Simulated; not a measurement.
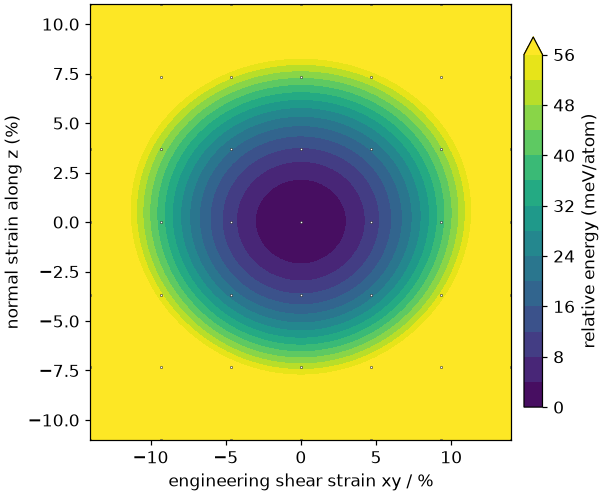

ZrS₂ (P-3m1, No. 164; 3 atoms in the cell). The energy is mapped over two homogeneous strains (x along [1 0 0], y along [1 2 0], z along [0 0 1] of the conventional cell). The first coordinate is: engineering shear strain xy; the second: normal strain along z. Nothing is relaxed (fractional coordinates fixed). Grid: 7 × 7 points; 28 points were computed and 21 follow by symmetry. Points are written as (first, second). Energies are in meV/atom, from the lowest grid point. The band gap closes in part of the range. Computed with DFT PBEsol, scalar-relativistic, plane waves, PAW. Settings: cutoff 420 eV, k-mesh 9×9×6 in the order of the run's cell vectors, gaussian smearing 0.05 eV, no spin polarisation.

The picture shows filled contours, dots at the grid points, one colour for all values above the top of the scale. Between grid points the surface is interpolated.

> Where is the minimum, and how stiff is the crystal against these two strains (in GPa)?

The interpolated minimum is at 0.0 % and 0.0 %. Divided by the cell volume of 67.1 Å³, the second derivatives of the energy there are about 62 GPa along the first strain and 125 GPa along the second, with a cross term of about 0 GPa (clamped ions). Round the minimum the two coordinates are nearly uncoupled.

PAW datasets: the set soft_1.

Cost: the run behind this (3 atoms in its input) took 11 min (wall time) on one thread of Arm Neoverse N1. Launch command: `dft run input.yaml --threads 1 --pin off --max-ram 2048MiB --backend cpu --events-out ev --progress --plain --runs-dir out`. The host was shared, so the time is rough. The program was a development build.
